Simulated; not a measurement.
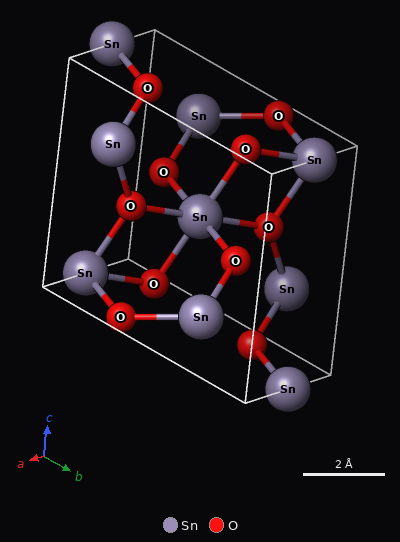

**Figure 1.** The input geometry (ball-and-stick view of the cell of the calculation, seen slightly off an axis). An atom can appear more than once, as a periodic image. Near neighbours in the periodic cell (some may lie outside the picture): Sn has 6 O at 2.09 Å; O has 3 Sn at 2.09 Å.

SnO₂: band-structure calculation

SnO₂ (P4₂/mnm, 12 atoms in the cell), computed with DFT PBEsol, scalar-relativistic, plane waves, PAW, no spin polarisation.

The structure comes from a database or a generator, so it may or may not be a known phase.

**Output**
```
Warning: the atoms were moved onto the symmetric positions of the space group found under crystal.symmetry.tolerance 1.0e-5 (fractional; no operation is sought that the atoms, as they stand in a round, miss by more than twice it, and no atom is moved by as much as it), and the run uses the moved positions. Before a round's move an operation carried an atom to 3.48e-5 Å from where it should land, the largest such distance. Atom 5 (counting from 0) moved farthest, by 1.74e-5 Å; the longest move in fractions of the cell, of whichever atom, is 0.36 of the tolerance, in 1 round. To run the atoms as typed, lower crystal.symmetry.tolerance until the operations that they miss are no longer found, or set crystal.symmetry.detect: false (a key that needs symmetry detection or time reversal refuses this as the deck is read). The positions used, in the order of the run's atom list: position: [1.0, 0.75, 0.25]; position: [1.013750207097628e-17, 0.25, 0.75]; position: [0.5, 0.0, 0.0]; position: [0.5, 0.5, 0.5]; position: [0.1934204716, 0.6934204716000001, 1.4250852881520773e-17]; position: [0.6934222287, 0.25, 0.4434222287]; position: [0.1934204716, 0.19342047160000003, 0.5]; position: [0.3065777713, 0.25, 0.0565777713]; position: [0.6934222287, 0.75, 0.9434222287]; position: [0.3065777713, 0.75, 0.5565777713]; position: [0.8065795284, 0.8065795284, 0.5]; position: [0.8065795284, 0.30657952839999997, 1.0];
Warning: 16 symmetry operations that the atoms keep within the bar at which the run's group was sought (crystal.symmetry.tolerance 1.0e-5, or twice it) were not taken beside the 16 unitary ones that the detection took (of a slab, those that keep its plane). If the more symmetric cell is meant, write the vectors of crystal.lattice to more decimals, or, with the positions in fractional coordinates, give it by lengths and angles (which lays the cell in the standard orientation, to which the deck's other Cartesian keys then refer), with the lengths that are meant to be equal typed equal, the angles likewise, and each angle that the symmetry fixes typed at its exact value (of a frozen-density pass: in the run whose state it reads). The detection then takes those 16 too, where the atoms keep them as a group. The lattice (crystal.lattice as typed, or as saved on a frozen-density pass laid at its state's geometry) misses each of them by more than the tolerance, the farthest off changing a squared length by the fraction 1.8e-5. The run does not impose them: its cell is that one, or, where this deck is also told that its lattice was moved onto its group, that cell laid onto the operations that were taken. If the cell is strained on purpose, what lies past the tolerance is rightly left out.
scf.n_extra_bands = 30 over 52 filled bands (N_el = 104.0): the run solves 82 bands
Engine: dft, aarch64-unknown-linux-gnu
Pseudopotentials: kind: paw
Pseudopotential: Sn, paw, valence charge 14, recommended cutoff 420 eV (normal), Sn.paw
Pseudopotential: O, paw, valence charge 6, recommended cutoff 420 eV (normal), O.paw
Functional definition: PBEsol
  exchange = pbesol_x
  correlation = pbesol_c
Crystal: 12 atoms, lattice volume = 150.929 Å³
Basis set: ecut = 420 eV, 2975 PW (Γ), exchange–correlation on 80×80×80 points (8 copies of the dense FFT grid, shifted against one another)
Bands: 82, of which v1, the nominal top of the filled ones, is band 52 counted from 1 (51 counted from 0)
Symmetry: 16 space group operations
Space group: Cmmm (ITA 65), of the structure as read, at distance tolerance 5.3e-5 Å
k-points: 46 of 216
Non-local potential: Sn, projectors of the file, l = 0: 2, l = 1: 2, l = 2: 2, l = 3: 2
Non-local potential: O, projectors of the file, l = 0: 2, l = 1: 2, l = 2: 1
PAW form: soft (Blöchl's): semilocal exchange-correlation on the pseudo side does not see the compensation charge
PAW frozen core: Sn, regenerated for the run's functional, and the local potential with it (the file was generated under x = pbe(κ = 0.804, μ = 0.2195149727645171), c = pbe(β = 0.06672455060314922))
PAW frozen core: O, regenerated for the run's functional, and the local potential with it (the file was generated under x = pbe(κ = 0.804, μ = 0.2195149727645171), c = pbe(β = 0.06672455060314922))
PAW one-centre angular grid: Sn, 590 points (default); XC on 64 Gauss nodes
PAW one-centre angular grid: O, 110 points (default); XC on 64 Gauss nodes
Initial density: superposition of atomic densities (neutral atoms: chi_scale 0, normalization atom), corrected by the library's trained network
Initial wavefunctions: pseudopotential atomic-orbital guess
Functional: x = pbesol(κ = 0.804, μ = 0.12345679012345678), c = pbesol(β = 0.046)
SCF iter   1: F=—  HF=-28286.138248 eV  |F-HF|=—  |Δ(HF+E_count)|=         —  Δρ=1.62e-2  dr2=3.20e-1  ethr=1.77e-3  ⟨swp⟩=5.7  Hψ=16164  notcnv=0  defer=468
preconditioner: auto → Resta (q_TF=auto, 2.564 Å⁻¹)  ε∞=2.8  [insulator: Δε(μ)=0.444 eV  Ē_g=22.837 eV  σ=0.020 eV  W_gap=1.00  n_scr=42 (ndim 8)  ℏωp=30.8 eV  f_vac=0.038  D(μ)=0.00/eV (n_scr^D=0)  ε∞_Penn≈2.8]
SCF iter   2: F=—  HF=-28286.049235 eV  |F-HF|=—  |Δ(HF+E_count)|=   8.90e-2  Δρ=3.06e-3  dr2=6.64e-3  ethr=3.08e-4  ⟨swp⟩=2.0  Hψ=5409  notcnv=0  defer=1132
SCF iter   3: F=—  HF=-28286.047591 eV  |F-HF|=—  |Δ(HF+E_count)|=   1.64e-3  Δρ=1.13e-3  dr2=1.28e-3  ethr=6.38e-6  ⟨swp⟩=2.0  Hψ=4938  notcnv=0  defer=1132
SCF iter   4: F=—  HF=-28286.047680 eV  |F-HF|=—  |Δ(HF+E_count)|=   8.90e-5  Δρ=3.01e-4  dr2=1.16e-4  ethr=1.23e-6  ⟨swp⟩=2.7  Hψ=4741  notcnv=0  defer=1132
SCF iter   5: F=—  HF=-28286.047726 eV  |F-HF|=—  |Δ(HF+E_count)|=   4.54e-5  Δρ=3.62e-5  dr2=2.21e-6  ethr=1.11e-7  ⟨swp⟩=2.7  Hψ=4328  notcnv=0  defer=1132
SCF iter   6: F=—  HF=-28286.047746 eV  |F-HF|=—  |Δ(HF+E_count)|=   2.01e-5  Δρ=1.09e-5  dr2=1.53e-7  ethr=2.13e-9  ⟨swp⟩=2.1  Hψ=4423  notcnv=0  defer=1132
SCF iter   7: F=—  HF=-28286.047746 eV  |F-HF|=—  |Δ(HF+E_count)|=   2.88e-8  Δρ=1.15e-5  dr2=1.72e-7  ethr=9.62e-11  ⟨swp⟩=18.3  Hψ=31238  notcnv=0
SCF iter   8: F=-28286.047746 eV  HF=-28286.047746 eV  |F-HF|=4.47e-10  |Δ(HF+E_count)|=   3.29e-8  Δρ=1.20e-6  dr2=2.18e-9  ethr=9.62e-11  ⟨swp⟩=7.6  Hψ=19435  notcnv=0
SCF 1 converged in 8 iterations: F = -28286.047746 eV  dr2 = 2.18e-9
  greatest PAW one-centre occupation: 0.996 electrons in one spin orbital (limit 2), on the Sn atom at site 1 (counted from 0), in its partial waves of l = 2
NSCF: frozen V_eff on 93 k-points
NSCF: frozen V_eff on 125 k-points
SCF converged after 8 iterations
Free energy (F): -28286.047746 eV
Harris-Foulkes:  -28286.047746 eV  (|F-HF|=4.47e-10)
Internal energy: -28286.047746 eV  (E = F + TS)
E sigma→0 (E₀):  -28286.047746 eV
Fermi energy:    8.904945 eV
--- Per-component energies (eV) ---
  E_band       = -321.129390
  E_kinetic    = 2150.196500
  E_local      = -5922.261984  (includes V_loc(G=0)·N_el)
  E_nonlocal   = 276.810616
  E_hartree    = 3033.801454
  E_xc         = -2084.936472
  E_vxc        = -1120.125110  (∫ρ·V_xc dr)
  E_paw        = -17523.933481  (= ΣΔE_a)
  E_vpaw       = -1773.372845  (= ΣTr[D̂ρ^β])
  E_aug_tail   = 0.019640  (compensation charges beyond the density's cutoff)
  E_ewald      = -8217.165681
  E_core_change = 1.421662  (= ΣΔE_core)
  E_smearing   = -0.000000  (= −TS)
  E_closure    = -0.000000  (closes the sum)
  Σ components = -28286.047746   (vs F -28286.047746, Δ=0.00e0)
--- Forces (eV/Å), atoms counted from 1 ---
  atom   1  Sn     0.00000000    -0.00000000    -0.00000000
  atom   2  Sn     0.00000000    -0.00000000     0.00000000
  atom   3  Sn     0.00000000     0.00000000     0.00000000
  atom   4  Sn     0.00000000    -0.00000000     0.00000000
  atom   5  O     -0.00000000     0.00000000    -0.06095599
  atom   6  O     -0.00000000    -0.06132485    -0.00000000
  atom   7  O     -0.00000000     0.00000000    -0.06095599
  atom   8  O      0.00000000     0.06132485     0.00000000
  atom   9  O     -0.00000000    -0.06132485    -0.00000000
  atom  10  O      0.00000000     0.06132485     0.00000000
  atom  11  O      0.00000000    -0.00000000     0.06095599
  atom  12  O      0.00000000    -0.00000000     0.06095599
  max |Σ_I F_I| component: 1.39e-17 eV/Å
--- Stress (GPa, compression-positive) ---
       -6.426420       0.000000       0.000000
        0.000000      -5.477929      -0.000000
        0.000000      -0.000000      -5.481390
  P = ⅓ Tr σ = -5.7952 GPa (-57.952 kbar)
--- Band table (eV; the first three rows and the last of 46) ---
  k-point 0: bands = ["-12.3666", "-12.1555", "-12.1555", "-11.7293", "-11.7293", "-11.7066", "-11.4926", "-11.4709", "-11.4708", "-11.3926", "-11.3631", "-11.3600", "-11.3599", "-11.3062", "-11.3062", "-11.2918", "-11.2648", "-11.2647", "-11.2633", "-11.2632", "-10.0085", "-8.2605", "-8.2604", "-8.2586", "-8.2585", "-7.0264", "-7.0262", "-6.7229", "0.5618", "0.7696", "0.7696", "3.7606", "3.7606", "4.6533", "4.6533", "4.7832", "5.6534", "6.0620", "6.0621", "6.1455", "6.1455", "6.5997", "6.6111", "7.3418", "7.3419", "7.6810", "7.6810", "7.8249", "7.8250", "7.8621", "7.8621", "8.6125", "9.1974", "12.8671", "12.8672", "14.2008", "14.5195", "14.5195", "17.0568", "17.0570", "18.5826", "18.6072", "19.0458", "19.0458", "19.0885", "19.0885", "19.9718", "19.9721", "20.6519", "20.6974", "21.2400", "21.2401", "22.9004", "23.4064", "23.4065", "23.7034", "23.7036", "24.8890", "25.5946", "25.5946", "26.9898", "27.0741"]
  k-point 1: bands = ["-12.3191", "-12.1705", "-12.1180", "-11.7513", "-11.6980", "-11.6755", "-11.5329", "-11.5275", "-11.4785", "-11.4023", "-11.3581", "-11.3559", "-11.3549", "-11.3078", "-11.3063", "-11.2939", "-11.2851", "-11.2834", "-11.2723", "-11.2716", "-9.9274", "-8.3882", "-8.2695", "-8.1841", "-8.1691", "-7.1073", "-7.0269", "-6.7847", "0.6530", "0.9332", "1.0273", "3.9434", "3.9465", "4.3827", "4.7172", "4.8631", "5.0583", "5.7609", "5.9443", "5.9493", "6.0825", "6.6795", "6.8992", "7.0696", "7.1222", "7.6298", "7.6453", "7.6861", "7.7907", "7.8245", "7.8804", "8.5073", "10.0381", "13.0113", "13.0859", "14.2156", "14.9011", "14.9082", "16.9219", "17.2222", "18.0042", "18.6852", "18.9299", "19.0895", "19.3369", "19.3443", "19.8749", "19.9597", "20.5709", "20.6681", "21.0305", "21.2397", "22.6032", "22.7487", "23.1704", "23.1711", "24.3484", "24.6852", "25.7388", "25.7454", "25.8911", "25.9105"]
  k-point 2: bands = ["-12.1999", "-12.1587", "-12.0108", "-11.8203", "-11.7835", "-11.6732", "-11.5888", "-11.5825", "-11.4454", "-11.4006", "-11.3586", "-11.3455", "-11.3412", "-11.3351", "-11.3164", "-11.3138", "-11.3051", "-11.3002", "-11.2900", "-11.2891", "-9.6728", "-8.7691", "-8.2257", "-8.0807", "-7.9343", "-7.3271", "-7.0076", "-6.9074", "0.9366", "1.2675", "1.7153", "3.6381", "4.1508", "4.4555", "4.4657", "4.7780", "4.9188", "5.1197", "5.6347", "5.8209", "5.9331", "6.3434", "6.6531", "7.0456", "7.3277", "7.3389", "7.5032", "7.5945", "7.7638", "7.8549", "7.9445", "8.3109", "11.3800", "13.1109", "13.6367", "14.2891", "15.7762", "15.8340", "16.7338", "17.3910", "17.4971", "17.9048", "18.8085", "19.0393", "19.5081", "19.5960", "19.9442", "20.3338", "20.4820", "20.5999", "20.6632", "20.9892", "21.7850", "22.1774", "22.6059", "22.9791", "23.5270", "24.4603", "24.8851", "25.7154", "26.0259", "26.1452"]
  k-point 45: bands = ["-12.1451", "-12.1450", "-12.1273", "-12.1272", "-11.7154", "-11.7154", "-11.4729", "-11.4728", "-11.4689", "-11.4688", "-11.3580", "-11.3579", "-11.3213", "-11.3212", "-11.3112", "-11.3112", "-11.2699", "-11.2698", "-11.2624", "-11.2623", "-8.4169", "-8.4168", "-8.3764", "-8.3763", "-8.3664", "-8.3663", "-6.9540", "-6.9539", "1.4787", "1.4788", "3.0395", "3.0396", "4.4776", "4.4777", "4.8091", "4.8091", "4.8551", "4.8551", "5.6655", "5.6657", "5.9997", "5.9998", "6.7057", "6.7057", "7.0578", "7.0578", "7.2691", "7.2692", "7.4135", "7.4136", "7.7482", "7.7483", "12.8126", "12.8128", "14.1295", "14.1297", "15.6357", "15.6358", "17.8106", "17.8106", "18.7740", "18.7740", "18.9211", "18.9215", "18.9605", "18.9608", "20.5941", "20.5942", "20.7192", "20.7193", "20.9221", "20.9221", "21.6114", "21.6115", "21.8886", "21.8887", "22.7075", "22.7076", "25.3680", "25.3681", "26.0426", "26.0427"]
--- Löwdin populations: 12 sites ---
  site symbol       q [e]
     0     Sn     12.3194
     1     Sn     12.3194
     2     Sn     12.3194
     3     Sn     12.3194
     4      O      6.7745
     5      O      6.7745
     6      O      6.7745
     7      O      6.7745
     8      O      6.7745
     9      O      6.7745
    10      O      6.7745
    11      O      6.7745
  spilling = 0.005059 (of n_electrons = 104.000000)
```

**File populations.tsv**
```
# site	symbol	l	j	q
# orbitals = lowdin
# n_electrons = 104.000000
# spilling = 0.005059
0	Sn	0_5S	-	0.905083
0	Sn	1_5P	-	1.420823
0	Sn	2_4D	-	9.993504
1	Sn	0_5S	-	0.905083
1	Sn	1_5P	-	1.420823
1	Sn	2_4D	-	9.993504
2	Sn	0_5S	-	0.905092
2	Sn	1_5P	-	1.420820
2	Sn	2_4D	-	9.993504
3	Sn	0_5S	-	0.905092
3	Sn	1_5P	-	1.420820
3	Sn	2_4D	-	9.993504
4	O	0_2S	-	1.729102
4	O	1_2P	-	5.045428
5	O	0_2S	-	1.729098
5	O	1_2P	-	5.045423
6	O	0_2S	-	1.729102
6	O	1_2P	-	5.045428
7	O	0_2S	-	1.729098
7	O	1_2P	-	5.045423
8	O	0_2S	-	1.729098
8	O	1_2P	-	5.045423
9	O	0_2S	-	1.729098
9	O	1_2P	-	5.045423
10	O	0_2S	-	1.729102
10	O	1_2P	-	5.045428
11	O	0_2S	-	1.729102
11	O	1_2P	-	5.045428
```

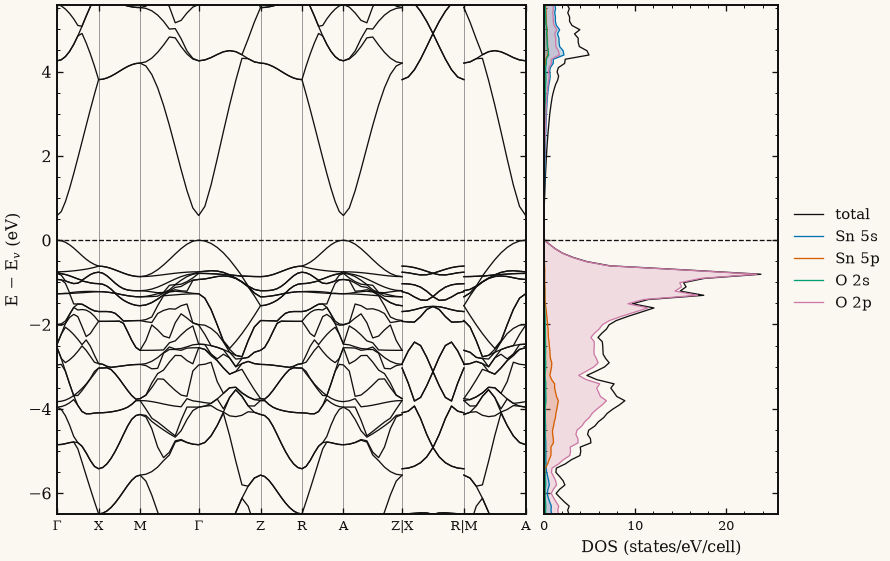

**Figure 2.** Band structure along Γ–X–M–Γ–Z–R–A–Z|X–R|M–A and density of states (projected on Löwdin-orthogonalised atomic shells), with energies from the valence-band top. There is a gap of 0.58 eV on this path, direct, at Γ.

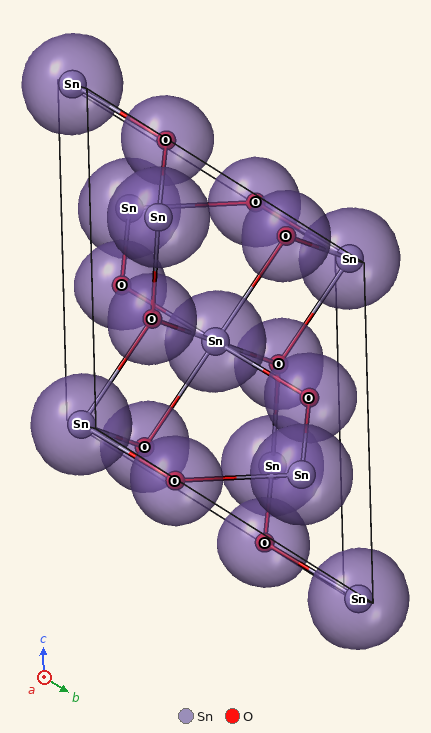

**Figure 3.** Isosurface of the valence pseudo-density at 1 e/Å³ (purple), seen at an oblique angle. Sticks mark near contacts. The outline is the calculation cell. At this value the density breaks into separate islands; it holds about 70 % of the electrons treated as valence (semicore included). It is pinched off along the Sn–O (2.09 Å) contacts. On the grid the lowest density along these lines, outside the cores, is 0.63 e/Å³ (Sn–O, 2.09 Å). The plotted fields are those of the smooth pseudo-waves, so they aren't physical inside the PAW spheres.

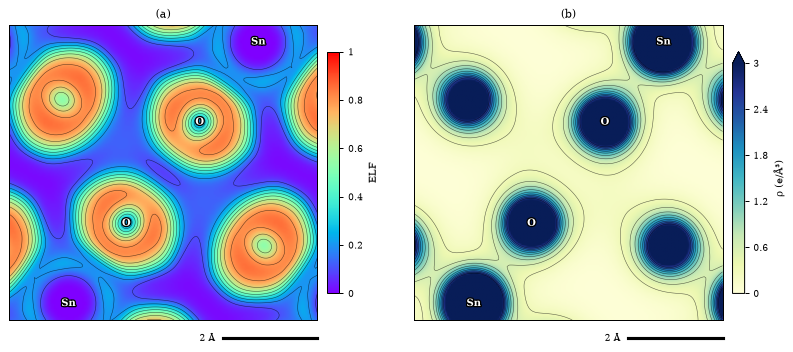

**Figure 4.** (a) ELF; (b) valence electron density on the (010) plane of the calculation cell. Sn–O (2.09 Å): the density is about 0.62 e/Å³ at the midpoint; the ELF is about 0.25 at the midpoint. Away from the nuclei the density in this plane falls to 0.03 e/Å³ at its lowest.

The run was set up as follows.

**The input**
```yaml
crystal:
  lattice:
    - [-3.2382539508, 3.413489471, 3.413520788]
    - [3.2382539508, -3.413489471, 3.413520788]
    - [3.2382539508, 3.413489471, -3.413520788]
  atoms:
    - { symbol: Sn, position: [0.9999994769, 0.7499994769, 0.25] }
    - { symbol: Sn, position: [5.231e-07, 0.2500005231, 0.75] }
    - { symbol: Sn, position: [0.5, 0.0, 0.0] }
    - { symbol: Sn, position: [0.5, 0.5, 0.5] }
    - { symbol: O, position: [0.1934204716, 0.6934207181, 2.465e-07] }
    - { symbol: O, position: [0.6934247751, 0.2500025464, 0.4434222287] }
    - { symbol: O, position: [0.1934204716, 0.1934202251, 0.4999997535] }
    - { symbol: O, position: [0.3065803177, 0.2500025464, 0.0565777713] }
    - { symbol: O, position: [0.6934196823, 0.7499974536, 0.9434222287] }
    - { symbol: O, position: [0.3065752249, 0.7499974536, 0.5565777713] }
    - { symbol: O, position: [0.8065795284, 0.8065797749, 0.5000002465] }
    - { symbol: O, position: [0.8065795284, 0.3065792819, 0.9999997535] }
basis:
  ecutwfc: 420
kpoints:
  mp_grid: { grid: [6, 6, 6] }
  band_path:
    path:
      - [[0.0, 0.0, 0.0], [0.0, -0.5, 0.5], [-0.5, -0.50000459, 0.50000459], [0.0, 0.0, 0.0], [-0.5, 0.5, 0.5], [-0.5, 0.0, 1.0], [-1.0, -4.59e-06, 1.00000459], [-0.5, 0.5, 0.5]]
      - [[0.0, -0.5, 0.5], [-0.5, 0.0, 1.0]]
      - [[-0.5, -0.50000459, 0.50000459], [-1.0, -4.59e-06, 1.00000459]]
    npoints: 10
hamiltonian:
  xc: pbesol
scf:
  occupations: { method: gaussian, width: 0.02 }
  n_extra_bands: 30
output:
  forces: true
  stress: true
  eigenvalues: true
  populations: true
  dos: { projected: true, de: 0.02, nscf_kmesh: { grid: [9, 9, 9] } }
  bader: false
  write_density: true
  write_potential: true
  elf: true
  volumetric_format: npy
```

Launch command:
```bash
dft run input.yaml --threads 1 --pin off --max-ram 2560MiB --backend cpu --events-out ev --progress --plain --runs-dir out
```

**Results in brief**

| quantity | value |
| --- | --- |
| outcome | converged |
| space group (tolerance 0.01 Å) | P4₂/mnm (136) |
| electrons treated | 104 |
| free energy | −28286.0477 eV |
| Fermi energy | 8.905 eV |
| gap on the k-point mesh | 0.58 eV |
| gap on the band path | 0.58 eV |
| pressure | −5.80 GPa |
| largest force (length of the vector) | 0.061 eV/Å |
| hardware | 1 thread of Arm Neoverse V2, 24 GiB of memory available, shared host |
| wall time | 2.5 min |
| peak memory | 1 GiB |

**Remarks**

The program warns: near-symmetries of the structure were not used; the structure was made exactly symmetric. The cell is under a tension of 5.8 GPa at this level, so it is not at its volume of zero pressure.
